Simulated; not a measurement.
Geometry relaxation of Al2As2H (part 1 of 4)

The run: geometry relaxation of Al2As2H (slab, 10 atoms in the cell). Method and program: DFT PBEsol, scalar-relativistic, plane waves, PAW, no spin polarisation.

The structure derives from an entry of the Crystallography Open Database. The input holds or restrains some coordinates. It belongs to a series of runs on one base structure; here: H2 put at a hollow Al-As-Al site.

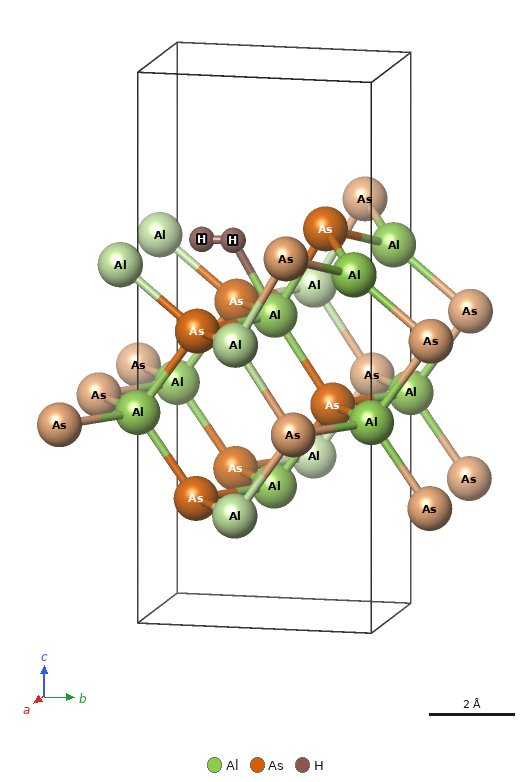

*The starting structure (ball-and-stick view of the cell of the calculation, with the vacuum cut short, seen slightly off an axis; neighbours outside the cell are drawn fainter). An atom can appear more than once, as a periodic image.*

## Summary

| quantity | value |
| --- | --- |
| outcome | converged under the restraints of the input |
| electrons treated | 74 |
| free energy | −21382.0762 eV |
| vacuum level above the Fermi level, top face | 4.09 eV |
| vacuum level above the Fermi level, bottom face | 4.40 eV |
| Fermi energy | −0.635 eV |
| gap on the k-point mesh | 1.01 eV |
| final volume | 569.67 Å³ |
| vacuum level above the Fermi level (upper face) | 4.09 eV |
| largest force (length of the vector) at the end, held atoms and coordinates included | 1.774 eV/Å |
| hardware | 4 threads of Intel Xeon @ 2.50GHz (Skylake/Cascade Lake), 32 GiB of memory available, shared host |
| wall time | 8.5 min (CPU time 33 min) |
| peak memory | 1.3 GiB |

## Notes

Warnings of the run: the exchange-correlation potential is rough where the density is thin.

## The input
```yaml
crystal:
  lattice:
    - [4.0125456551, 0.0, 0.0]
    - [0.0, 5.6745964851, 0.0]
    - [0.0, 0.0, 25.0188184827]
  atoms:
    - { symbol: Al, position: [0.5, 0.5, 0.3397442611] }
    - { symbol: As, position: [0.0, 0.25, 0.3397442611] }
    - { symbol: Al, position: [0.0, 0.0, 0.4199348117] }
    - { symbol: As, position: [0.5, 0.75, 0.4199348117] }
    - { symbol: Al, position: [0.5, 0.5024042717, 0.5037422482] }
    - { symbol: As, position: [0.0, 0.2548787233, 0.500393221] }
    - { symbol: Al, position: [0.0, -0.0743761872, 0.5609226279] }
    - { symbol: As, position: [0.5, 0.7192183136, 0.58860953] }
    - { symbol: H, position: [0.5, 0.1901553131, 0.573420963] }
    - { symbol: H, position: [0.488482315, 0.3220721373, 0.573420963] }
basis:
  ecutwfc: 420
kpoints:
  mp_grid: { grid: [7, 5, 1] }
hamiltonian:
  xc: pbesol
scf:
  occupations: { method: gaussian, width: 0.05 }
output:
  forces: true
  eigenvalues: true
  write_density: true
  write_potential: true
  elf: true
  volumetric_format: npy
relax:
  adjacent_minimum: "off"
  f_tol: 0.03
  max_steps: 70
  constraints: [{ sites: [0, 1, 2, 3] }]
efield:
  axis: 3
  dipole_correction: true
  ramp_width: 0.04
```

Launch command:
```bash
dft run input.yaml --threads 4 --pin off --max-ram 10240MiB --backend cpu --events-out ev --progress --plain --runs-dir out
```

## What the program printed
```
Engine: dft, x86_64-unknown-linux-gnu
Pseudopotentials: kind: paw
Pseudopotential: Al, paw, valence charge 3, recommended cutoff 420 eV (normal), Al.paw
Pseudopotential: As, paw, valence charge 15, recommended cutoff 420 eV (normal), As.paw
Pseudopotential: H, paw, valence charge 1, recommended cutoff 420 eV (normal), H.paw
Functional definition: PBEsol
  exchange = pbesol_x
  correlation = pbesol_c
Crystal: 10 atoms, lattice volume = 569.668 Å³
Basis set: ecut = 420 eV, 11205 PW (Γ), exchange–correlation on 54×80×360 points (8 copies of the dense FFT grid, shifted against one another)
Bands: 47, of which v1, the nominal top of the filled ones, is band 37 counted from 1 (36 counted from 0)
Symmetry: 1 space group operations
Space group: P1 (ITA 1), of the structure as read, at distance tolerance 8.3e-5 Å
k-points: 18 of 35 (time reversal used)
Non-local potential: Al, projectors of the file, l = 0: 2, l = 1: 2, l = 2: 1
Non-local potential: As, projectors of the file, l = 0: 2, l = 1: 2, l = 2: 3, l = 3: 1
Non-local potential: H, projectors of the file, l = 0: 2, l = 1: 1
PAW form: soft (Blöchl's): semilocal exchange-correlation on the pseudo side does not see the compensation charge
PAW frozen core: Al, regenerated for the run's functional, and the local potential with it (the file was generated under x = pbe(κ = 0.804, μ = 0.2195149727645171), c = pbe(β = 0.06672455060314922))
PAW frozen core: As, regenerated for the run's functional, and the local potential with it (the file was generated under x = pbe(κ = 0.804, μ = 0.2195149727645171), c = pbe(β = 0.06672455060314922))
PAW one-centre angular grid: Al, 110 points (default); XC on 64 Gauss nodes
PAW one-centre angular grid: As, 590 points (default); XC on 64 Gauss nodes
PAW one-centre angular grid: H, 110 points (default); XC on 64 Gauss nodes
Initial density: superposition of atomic densities (neutral atoms: chi_scale 0, normalization atom), corrected by the library's trained network
Initial wavefunctions: pseudopotential atomic-orbital guess
Functional: x = pbesol(κ = 0.804, μ = 0.12345679012345678), c = pbesol(β = 0.046)
SCF iter   1: F=—  HF=-21381.312737 eV  |F-HF|=—  |Δ(HF+E_count)|=         —  Δρ=2.10e-3  dr2=5.80e-2  ethr=1.77e-3  p=0.017 e·Å  D=5.50e-3 V/Å  ΔV_dip=-0.14 eV  dr2_dipole=5.44e-3  V_vac-E_F(+/−)=4.49/4.62 eV  ⟨swp⟩=7.9  Hψ=3809  notcnv=0  defer=17
efield: sawtooth ramp at fractional position 0.9442 (placed from the atoms, in the widest stretch of the axis that holds none; the zero of the levels goes with the place), width 0.0400; the density the first Hamiltonian is built on has a dipole p = 0.017 e·Å; the dipole correction subtracts the counter field D = 5.50e-3 V/Å, which shifts the + side's vacuum level by -0.14 eV against the − side's; the planar-averaged density in the ramp window peaks in size at 1.9e-6 e/Å³
preconditioner: auto → Resta (q_TF=auto, 1.942 Å⁻¹)  ε∞=2.3  [insulator: Δε(μ)=0.866 eV  Ē_g=8.106 eV  σ=0.050 eV  W_gap=1.00  n_scr=70 (ndim 8)  ℏωp=9.1 eV  f_vac=0.616  D(μ)=0.00/eV (n_scr^D=0)  ε∞_Penn≈2.3  vacuum switching on, ρ_ref=4.8e-3 e/Å³]
SCF iter   2: F=—  HF=-21381.306756 eV  |F-HF|=—  |Δ(HF+E_count)|=   5.98e-3  Δρ=1.05e-3  dr2=3.58e-2  ethr=7.83e-5  p=-0.030 e·Å  D=-9.40e-3 V/Å  ΔV_dip=0.24 eV  dr2_dipole=1.22e-2  V_vac-E_F(+/−)=4.66/4.43 eV  ⟨swp⟩=2.8  Hψ=1366  notcnv=0  defer=68
SCF iter   3: F=—  HF=-21381.306128 eV  |F-HF|=—  |Δ(HF+E_count)|=   6.28e-4  Δρ=8.22e-4  dr2=2.91e-2  ethr=4.84e-5  p=0.017 e·Å  D=5.34e-3 V/Å  ΔV_dip=-0.13 eV  dr2_dipole=1.08e-2  V_vac-E_F(+/−)=4.42/4.56 eV  ⟨swp⟩=2.6  Hψ=1054  notcnv=0  defer=68
SCF iter   4: F=—  HF=-21381.303184 eV  |F-HF|=—  |Δ(HF+E_count)|=   2.94e-3  Δρ=2.80e-4  dr2=7.71e-4  ethr=3.93e-5  p=-0.010 e·Å  D=-3.07e-3 V/Å  ΔV_dip=0.08 eV  dr2_dipole=7.27e-5  V_vac-E_F(+/−)=4.54/4.46 eV  ⟨swp⟩=1.2  Hψ=997  notcnv=0  defer=63
SCF iter   5: F=—  HF=-21381.303402 eV  |F-HF|=—  |Δ(HF+E_count)|=   2.18e-4  Δρ=1.10e-4  dr2=1.04e-4  ethr=1.04e-6  p=-0.009 e·Å  D=-2.70e-3 V/Å  ΔV_dip=0.07 eV  dr2_dipole=8.65e-7  V_vac-E_F(+/−)=4.53/4.46 eV  ⟨swp⟩=2.0  Hψ=1065  notcnv=0  defer=63
SCF iter   6: F=-21381.303432 eV  HF=-21381.303433 eV  |F-HF|=8.43e-7  |Δ(HF+E_count)|=   3.14e-5  Δρ=3.99e-5  dr2=1.78e-5  ethr=3.04e-8  p=-0.008 e·Å  D=-2.59e-3 V/Å  ΔV_dip=0.06 eV  dr2_dipole=5.29e-8  V_vac-E_F(+/−)=4.52/4.46 eV  ⟨swp⟩=22.0  Hψ=7794  notcnv=0
SCF 1 converged in 6 iterations: F = -21381.303432 eV  dr2 = 1.78e-5
  greatest PAW one-centre occupation: 0.999 electrons in one spin orbital (limit 2), on the As atom at site 7 (counted from 0), in its partial waves of l = 2
relax step   1: F+E_penalty+E_count = -21381.30343247 eV  Δ(F+E_penalty+E_count) = +0.000e0 eV  max|allowed force component| = 1.235e0 eV/Å  Δτ_max = 0.0000 Å  (6 SCF iters, dr2 threshold 2.25e-5 eV, accepted)
Initial density: handed on by an earlier stage of this run
Initial wavefunctions: those handed on with the density
iter 1 solved again at ethr=2.05e-4 eV; its pass at ethr=3.10e-3 eV (dr2=1.52e-1 eV) is discarded
SCF iter   1: F=—  HF=-21381.567662 eV  |F-HF|=—  |Δ(HF+E_count)|=         —  Δρ=6.62e-3  dr2=1.53e-1  ethr=2.05e-4  p=-0.008 e·Å  D=-2.60e-3 V/Å  ΔV_dip=0.06 eV  dr2_dipole=1.79e-4  V_vac-E_F(+/−)=4.55/4.48 eV  ⟨swp⟩=1.3  Hψ=2975  notcnv=0  defer=55
efield: sawtooth ramp at fractional position 0.9442 (handed on by an earlier solve), width 0.0400; the density the first Hamiltonian is built on has a dipole p = -0.008 e·Å; the dipole correction subtracts the counter field D = -2.60e-3 V/Å, which shifts the + side's vacuum level by +0.06 eV against the − side's; the planar-averaged density in the ramp window peaks in size at 1.3e-7 e/Å³
preconditioner: auto → Resta (q_TF=auto, 1.942 Å⁻¹)  ε∞=2.3  [insulator: Δε(μ)=0.849 eV  Ē_g=8.104 eV  σ=0.050 eV  W_gap=1.00  n_scr=70 (ndim 8)  ℏωp=9.1 eV  f_vac=0.616  D(μ)=0.00/eV (n_scr^D=0)  ε∞_Penn≈2.3  vacuum switching on, ρ_ref=4.8e-3 e/Å³]
SCF iter   2: F=—  HF=-21381.533751 eV  |F-HF|=—  |Δ(HF+E_count)|=   3.39e-2  Δρ=3.19e-3  dr2=3.13e-2  ethr=2.05e-4  p=-0.016 e·Å  D=-4.98e-3 V/Å  ΔV_dip=0.12 eV  dr2_dipole=2.10e-5  V_vac-E_F(+/−)=4.61/4.48 eV  ⟨swp⟩=2.2  Hψ=1141  notcnv=0  defer=55
SCF iter   3: F=—  HF=-21381.527596 eV  |F-HF|=—  |Δ(HF+E_count)|=   6.15e-3  Δρ=4.32e-4  dr2=5.08e-3  ethr=4.23e-5  p=-0.006 e·Å  D=-1.95e-3 V/Å  ΔV_dip=0.05 eV  dr2_dipole=1.06e-3  V_vac-E_F(+/−)=4.54/4.49 eV  ⟨swp⟩=2.0  Hψ=1104  notcnv=0  defer=58
SCF iter   4: F=—  HF=-21381.527124 eV  |F-HF|=—  |Δ(HF+E_count)|=   4.73e-4  Δρ=2.09e-4  dr2=2.62e-3  ethr=6.86e-6  p=-0.021 e·Å  D=-6.78e-3 V/Å  ΔV_dip=0.17 eV  dr2_dipole=1.06e-3  V_vac-E_F(+/−)=4.64/4.47 eV  ⟨swp⟩=2.0  Hψ=1063  notcnv=0  defer=58
SCF iter   5: F=—  HF=-21381.526822 eV  |F-HF|=—  |Δ(HF+E_count)|=   3.02e-4  Δρ=9.16e-5  dr2=1.41e-4  ethr=3.54e-6  p=-0.014 e·Å  D=-4.58e-3 V/Å  ΔV_dip=0.11 eV  dr2_dipole=1.94e-6  V_vac-E_F(+/−)=4.61/4.49 eV  ⟨swp⟩=1.8  Hψ=854  notcnv=0  defer=58
SCF iter   6: F=-21381.526805 eV  HF=-21381.526806 eV  |F-HF|=7.73e-7  |Δ(HF+E_count)|=   1.57e-5  Δρ=3.81e-5  dr2=1.05e-5  ethr=1.29e-7  p=-0.014 e·Å  D=-4.51e-3 V/Å  ΔV_dip=0.11 eV  dr2_dipole=1.14e-6  V_vac-E_F(+/−)=4.60/4.49 eV  ⟨swp⟩=21.0  Hψ=7613  notcnv=0
SCF 2 converged in 6 iterations: F = -21381.526805 eV  dr2 = 1.05e-5
relax step   2: F+E_penalty+E_count = -21381.52680534 eV  Δ(F+E_penalty+E_count) = -2.234e-1 eV  max|allowed force component| = 4.378e-1 eV/Å  Δτ_max = 0.1927 Å  (6 SCF iters, dr2 threshold 9.54e-5 eV, accepted)
[... from here on the SCF iterations and repeated set-up lines of each step are left out, up to the last step ...]
SCF 3 converged in 6 iterations: F = -21381.622810 eV  dr2 = 3.73e-6
relax step   3: F+E_penalty+E_count = -21381.62280971 eV  Δ(F+E_penalty+E_count) = -9.600e-2 eV  max|allowed force component| = 2.653e-1 eV/Å  Δτ_max = 0.1949 Å  (6 SCF iters, dr2 threshold 1.20e-5 eV, accepted)
SCF 4 converged in 6 iterations: F = -21381.701457 eV  dr2 = 4.36e-6
relax step   4: F+E_penalty+E_count = -21381.70145655 eV  Δ(F+E_penalty+E_count) = -7.865e-2 eV  max|allowed force component| = 2.167e-1 eV/Å  Δτ_max = 0.1921 Å  (6 SCF iters, dr2 threshold 8.84e-6 eV, accepted)
SCF 5 converged in 6 iterations: F = -21381.762131 eV  dr2 = 4.02e-6
relax step   5: F+E_penalty+E_count = -21381.76213066 eV  Δ(F+E_penalty+E_count) = -6.067e-2 eV  max|allowed force component| = 1.618e-1 eV/Å  Δτ_max = 0.1942 Å  (6 SCF iters, dr2 threshold 1.72e-5 eV, accepted)
SCF 6 converged in 6 iterations: F = -21381.812858 eV  dr2 = 4.20e-6
relax step   6: F+E_penalty+E_count = -21381.81285811 eV  Δ(F+E_penalty+E_count) = -5.073e-2 eV  max|allowed force component| = 1.429e-1 eV/Å  Δτ_max = 0.1950 Å  (6 SCF iters, dr2 threshold 1.46e-5 eV, accepted)
SCF 7 converged in 6 iterations: F = -21381.853163 eV  dr2 = 5.09e-6
relax step   7: F+E_penalty+E_count = -21381.85316267 eV  Δ(F+E_penalty+E_count) = -4.030e-2 eV  max|allowed force component| = 1.229e-1 eV/Å  Δτ_max = 0.1950 Å  (6 SCF iters, dr2 threshold 1.14e-5 eV, accepted)
SCF 8 converged in 7 iterations: F = -21381.887047 eV  dr2 = 1.08e-6
relax step   8: F+E_penalty+E_count = -21381.88704727 eV  Δ(F+E_penalty+E_count) = -3.388e-2 eV  max|allowed force component| = 9.360e-2 eV/Å  Δτ_max = 0.1950 Å  (7 SCF iters, dr2 threshold 1.12e-5 eV, accepted)
SCF 9 converged in 7 iterations: F = -21381.916669 eV  dr2 = 4.38e-7
relax step   9: F+E_penalty+E_count = -21381.91666923 eV  Δ(F+E_penalty+E_count) = -2.962e-2 eV  max|allowed force component| = 1.902e-1 eV/Å  Δτ_max = 0.1925 Å  (7 SCF iters, dr2 threshold 5.08e-6 eV, accepted)
SCF 10 converged in 6 iterations: F = -21381.941476 eV  dr2 = 7.89e-6
relax step  10: F+E_penalty+E_count = -21381.94147574 eV  Δ(F+E_penalty+E_count) = -2.481e-2 eV  max|allowed force component| = 1.394e-1 eV/Å  Δτ_max = 0.1951 Å  (6 SCF iters, dr2 threshold 2.10e-5 eV, accepted)
SCF 11 converged in 6 iterations: F = -21381.961811 eV  dr2 = 4.55e-6
relax step  11: F+E_penalty+E_count = -21381.96181087 eV  Δ(F+E_penalty+E_count) = -2.034e-2 eV  max|allowed force component| = 5.277e-2 eV/Å  Δτ_max = 0.1905 Å  (6 SCF iters, dr2 threshold 1.04e-5 eV, accepted)
SCF 12 converged in 10 iterations: F = -21381.977613 eV  dr2 = 6.82e-10
relax step  12: F+E_penalty+E_count = -21381.97761277 eV  Δ(F+E_penalty+E_count) = -1.580e-2 eV  max|allowed force component| = 3.798e-2 eV/Å  Δτ_max = 0.1957 Å  (10 SCF iters, accepted)
SCF 13 converged in 10 iterations: F = -21381.988749 eV  dr2 = 7.46e-10
relax step  13: F+E_penalty+E_count = -21381.98874851 eV  Δ(F+E_penalty+E_count) = -1.114e-2 eV  max|allowed force component| = 3.391e-2 eV/Å  Δτ_max = 0.1954 Å  (10 SCF iters, accepted)
SCF 14 converged in 10 iterations: F = -21381.995993 eV  dr2 = 8.58e-10
relax step  14: F+E_penalty+E_count = -21381.99599252 eV  Δ(F+E_penalty+E_count) = -7.244e-3 eV  max|allowed force component| = 4.268e-2 eV/Å  Δτ_max = 0.1947 Å  (10 SCF iters, accepted)
SCF 15 converged in 8 iterations: F = -21382.000064 eV  dr2 = 3.86e-8
relax step  15: F+E_penalty+E_count = -21382.00006367 eV  Δ(F+E_penalty+E_count) = -4.071e-3 eV  max|allowed force component| = 5.705e-2 eV/Å  Δτ_max = 0.1938 Å  (8 SCF iters, dr2 threshold 1.45e-6 eV, accepted)
SCF 16 converged in 8 iterations: F = -21382.001946 eV  dr2 = 2.81e-8
relax step  16: F+E_penalty+E_count = -21382.00194599 eV  Δ(F+E_penalty+E_count) = -1.882e-3 eV  max|allowed force component| = 1.052e-2 eV/Å  Δτ_max = 0.1935 Å  (8 SCF iters, dr2 threshold 3.25e-6 eV, accepted)
SCF 17 converged in 2 iterations: F = -21382.001946 eV  dr2 = 1.05e-8
relax step  17: F+E_penalty+E_count = -21382.00194599 eV  Δ(F+E_penalty+E_count) = -6.716e-9 eV  max|allowed force component| = 1.049e-2 eV/Å  Δτ_max = 0.0000 Å  (2 SCF iters, accepted)
SCF 18 converged in 8 iterations: F = -21382.002265 eV  dr2 = 8.37e-9
relax step  18: F+E_penalty+E_count = -21382.00226534 eV  Δ(F+E_penalty+E_count) = -3.193e-4 eV  max|allowed force component| = 3.614e-2 eV/Å  Δτ_max = 0.0985 Å  (8 SCF iters, accepted)
SCF 19 converged in 6 iterations: F = -21382.002525 eV  dr2 = 3.69e-7
relax step  19: F+E_penalty+E_count = -21382.00252523 eV  Δ(F+E_penalty+E_count) = -2.599e-4 eV  max|allowed force component| = 3.417e-2 eV/Å  Δτ_max = 0.0748 Å  (6 SCF iters, dr2 threshold 1.30e-6 eV, accepted)
SCF 20 converged in 6 iterations: F = -21382.002990 eV  dr2 = 9.50e-8
relax step  20: F+E_penalty+E_count = -21382.00299036 eV  Δ(F+E_penalty+E_count) = -4.651e-4 eV  max|allowed force component| = 3.826e-2 eV/Å  Δτ_max = 0.1122 Å  (6 SCF iters, dr2 threshold 1.04e-6 eV, accepted)
SCF 21 converged in 7 iterations: F = -21382.004149 eV  dr2 = 7.08e-8
relax step  21: F+E_penalty+E_count = -21382.00414940 eV  Δ(F+E_penalty+E_count) = -1.159e-3 eV  max|allowed force component| = 7.688e-2 eV/Å  Δτ_max = 0.1962 Å  (7 SCF iters, dr2 threshold 1.31e-6 eV, accepted)
SCF 22 converged in 7 iterations: F = -21382.005380 eV  dr2 = 4.13e-7
relax step  22: F+E_penalty+E_count = -21382.00538047 eV  Δ(F+E_penalty+E_count) = -1.231e-3 eV  max|allowed force component| = 1.614e-1 eV/Å  Δτ_max = 0.1949 Å  (7 SCF iters, dr2 threshold 5.91e-6 eV, accepted)
SCF 23 converged in 6 iterations: F = -21382.008497 eV  dr2 = 3.23e-6
relax step  23: F+E_penalty+E_count = -21382.00849679 eV  Δ(F+E_penalty+E_count) = -3.116e-3 eV  max|allowed force component| = 1.587e-1 eV/Å  Δτ_max = 0.1917 Å  (6 SCF iters, dr2 threshold 2.61e-5 eV, accepted)
SCF 24 converged in 5 iterations: F = -21382.012673 eV  dr2 = 1.96e-5
relax step  24: F+E_penalty+E_count = -21382.01267330 eV  Δ(F+E_penalty+E_count) = -4.177e-3 eV  max|allowed force component| = 1.577e-1 eV/Å  Δτ_max = 0.1923 Å  (5 SCF iters, dr2 threshold 2.43e-5 eV, accepted)
SCF 25 converged in 5 iterations: F = -21382.018313 eV  dr2 = 1.35e-5
relax step  25: F+E_penalty+E_count = -21382.01831257 eV  Δ(F+E_penalty+E_count) = -5.639e-3 eV  max|allowed force component| = 1.532e-1 eV/Å  Δτ_max = 0.1929 Å  (5 SCF iters, dr2 threshold 2.40e-5 eV, accepted)
SCF 26 converged in 6 iterations: F = -21382.025692 eV  dr2 = 2.11e-6
relax step  26: F+E_penalty+E_count = -21382.02569171 eV  Δ(F+E_penalty+E_count) = -7.379e-3 eV  max|allowed force component| = 1.413e-1 eV/Å  Δτ_max = 0.1934 Å  (6 SCF iters, dr2 threshold 2.22e-5 eV, accepted)
SCF 27 converged in 6 iterations: F = -21382.034893 eV  dr2 = 2.25e-6
relax step  27: F+E_penalty+E_count = -21382.03489278 eV  Δ(F+E_penalty+E_count) = -9.201e-3 eV  max|allowed force component| = 1.202e-1 eV/Å  Δτ_max = 0.1937 Å  (6 SCF iters, dr2 threshold 1.70e-5 eV, accepted)
SCF 28 converged in 6 iterations: F = -21382.045906 eV  dr2 = 3.32e-6
relax step  28: F+E_penalty+E_count = -21382.04590600 eV  Δ(F+E_penalty+E_count) = -1.101e-2 eV  max|allowed force component| = 1.006e-1 eV/Å  Δτ_max = 0.1939 Å  (6 SCF iters, dr2 threshold 1.04e-5 eV, accepted)
SCF 29 converged in 7 iterations: F = -21382.057748 eV  dr2 = 2.69e-7
relax step  29: F+E_penalty+E_count = -21382.05774810 eV  Δ(F+E_penalty+E_count) = -1.184e-2 eV  max|allowed force component| = 7.745e-2 eV/Å  Δτ_max = 0.1932 Å  (7 SCF iters, dr2 threshold 7.10e-6 eV, accepted)
SCF 30 converged in 7 iterations: F = -21382.068121 eV  dr2 = 2.27e-7
relax step  30: F+E_penalty+E_count = -21382.06812072 eV  Δ(F+E_penalty+E_count) = -1.037e-2 eV  max|allowed force component| = 5.656e-2 eV/Å  Δτ_max = 0.1914 Å  (7 SCF iters, dr2 threshold 3.55e-6 eV, accepted)
SCF 31 converged in 7 iterations: F = -21382.074791 eV  dr2 = 4.92e-7
relax step  31: F+E_penalty+E_count = -21382.07479123 eV  Δ(F+E_penalty+E_count) = -6.671e-3 eV  max|allowed force component| = 2.696e-2 eV/Å  Δτ_max = 0.1968 Å  (7 SCF iters, dr2 threshold 1.71e-6 eV, accepted)
SCF 32 converged in 4 iterations: F = -21382.074791 eV  dr2 = 3.26e-8
relax step  32: F+E_penalty+E_count = -21382.07479143 eV  Δ(F+E_penalty+E_count) = -1.949e-7 eV  max|allowed force component| = 2.691e-2 eV/Å  Δτ_max = 0.0000 Å  (4 SCF iters, accepted)
SCF 33 converged in 8 iterations: F = -21382.074825 eV  dr2 = 2.53e-8
relax step  33: F+E_penalty+E_count = -21382.07482525 eV  Δ(F+E_penalty+E_count) = -3.383e-5 eV  max|allowed force component| = 4.969e-2 eV/Å  Δτ_max = 0.1939 Å  (8 SCF iters, accepted)
SCF 34 converged in 6 iterations: F = -21382.076187 eV  dr2 = 1.28e-6
relax step  34: F+E_penalty+E_count = -21382.07618664 eV  Δ(F+E_penalty+E_count) = -1.361e-3 eV  max|allowed force component| = 2.390e-2 eV/Å  Δτ_max = 0.0888 Å  (6 SCF iters, dr2 threshold 2.46e-6 eV, accepted)
iter 1 solved again at ethr=1.72e-9 eV; its pass at ethr=3.10e-3 eV (dr2=1.27e-6 eV) is discarded
SCF iter   1: F=—  HF=-21382.076187 eV  |F-HF|=—  |Δ(HF+E_count)|=         —  Δρ=1.06e-5  dr2=1.27e-6  ethr=1.72e-9  p=0.039 e·Å  D=1.23e-2 V/Å  ΔV_dip=-0.31 eV  dr2_dipole=1.50e-7  V_vac-E_F(+/−)=4.09/4.40 eV  ⟨swp⟩=1.0  Hψ=2124  notcnv=0
efield: sawtooth ramp at fractional position 0.9442 (handed on by an earlier solve), width 0.0400; the density the first Hamiltonian is built on has a dipole p = 0.039 e·Å; the dipole correction subtracts the counter field D = 1.23e-2 V/Å, which shifts the + side's vacuum level by -0.31 eV against the − side's; the planar-averaged density in the ramp window peaks in size at 1.0e-7 e/Å³
preconditioner: auto → Resta (q_TF=auto, 1.942 Å⁻¹)  ε∞=2.3  [insulator: Δε(μ)=1.013 eV  Ē_g=8.095 eV  σ=0.050 eV  W_gap=1.00  n_scr=70 (ndim 8)  ℏωp=9.1 eV  f_vac=0.596  D(μ)=0.00/eV (n_scr^D=0)  ε∞_Penn≈2.3  vacuum switching on, ρ_ref=4.8e-3 e/Å³]
SCF iter   2: F=—  HF=-21382.076187 eV  |F-HF|=—  |Δ(HF+E_count)|=   6.53e-7  Δρ=6.71e-6  dr2=9.23e-7  ethr=1.72e-9  p=0.039 e·Å  D=1.24e-2 V/Å  ΔV_dip=-0.31 eV  dr2_dipole=1.68e-7  V_vac-E_F(+/−)=4.09/4.40 eV  ⟨swp⟩=2.0  Hψ=1016  notcnv=0
SCF iter   3: F=—  HF=-21382.076187 eV  |F-HF|=—  |Δ(HF+E_count)|=   4.53e-7  Δρ=5.06e-6  dr2=1.41e-6  ethr=1.25e-9  p=0.039 e·Å  D=1.23e-2 V/Å  ΔV_dip=-0.31 eV  dr2_dipole=6.02e-7  V_vac-E_F(+/−)=4.09/4.40 eV  ⟨swp⟩=2.0  Hψ=1016  notcnv=0
SCF iter   4: F=-21382.076187 eV  HF=-21382.076187 eV  |F-HF|=1.82e-9  |Δ(HF+E_count)|=   8.29e-9  Δρ=9.13e-7  dr2=1.56e-8  ethr=1.35e-10  p=0.039 e·Å  D=1.24e-2 V/Å  ΔV_dip=-0.31 eV  dr2_dipole=1.43e-9  V_vac-E_F(+/−)=4.09/4.40 eV  ⟨swp⟩=9.4  Hψ=5511  notcnv=0
SCF 35 converged in 4 iterations: F = -21382.076187 eV  dr2 = 1.56e-8
relax step  35: F+E_penalty+E_count = -21382.07618712 eV  Δ(F+E_penalty+E_count) = -4.799e-7 eV  max|allowed force component| = 2.378e-2 eV/Å  Δτ_max = 0.0000 Å  (4 SCF iters, accepted)
```
